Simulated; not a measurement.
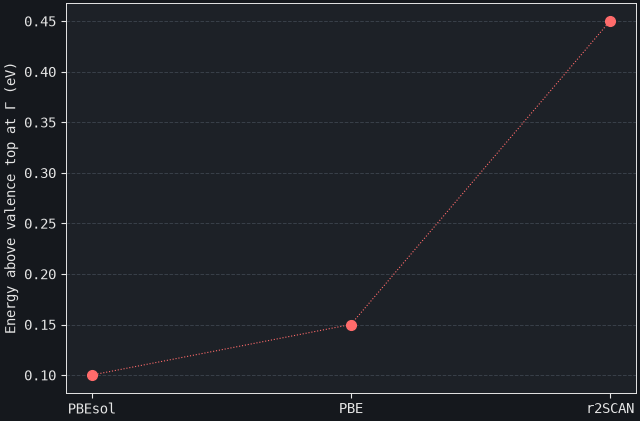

Lowest conduction level at Γ, counted from the valence-band top at Γ, by several methods on one cell of InGaN2, space group P3m1, 4 atoms in the cell, volume scaled by a factor 1.02; a = 3.422 Å, c = 5.588 Å (hexagonal axes). All runs are without spin-orbit coupling and carry no moments.

### How do the methods rank at Γ?

From low to high: PBEsol 0.10, PBE 0.15, r2SCAN 0.45 eV.

| method | program | Γ (eV) |
| --- | --- | --- |
| PBEsol | unnamed code | 0.10 |
| PBE | unnamed code | 0.15 |
| r2SCAN | unnamed code | 0.45 |

Settings. PBEsol: built-in PAW, 9×9×5 k mesh, 420 eV cutoff, Fermi-Dirac smearing of 0.05 eV. PBE: built-in PAW, 9×9×5 k mesh, 420 eV cutoff, Fermi-Dirac smearing of 0.05 eV. r2SCAN: built-in PAW, 9×9×5 k mesh, 500 eV cutoff, Fermi-Dirac smearing of 0.05 eV.

These are three of the 4 methods that were run on this cell. LDA, GGA and most meta-GGA functionals understate gaps. The cell comes from a database of computed structures, and whether it is the stable form of this composition wasn't checked. PBEsol and r2SCAN: the PAW data sets were made with another functional.

Wall time of the runs with 4 atoms in the input: PBE single point, 1.9 s on 2 threads of AMD EPYC 7B13 (Zen 3); PBEsol single point, 8.6 s on one thread of Intel Xeon at 2.3 GHz; r2SCAN single point, 10 s on 2 threads of Arm Neoverse V2. This isn't a like-for-like benchmark. The hosts were shared, so the times are rough. The program was a development build.
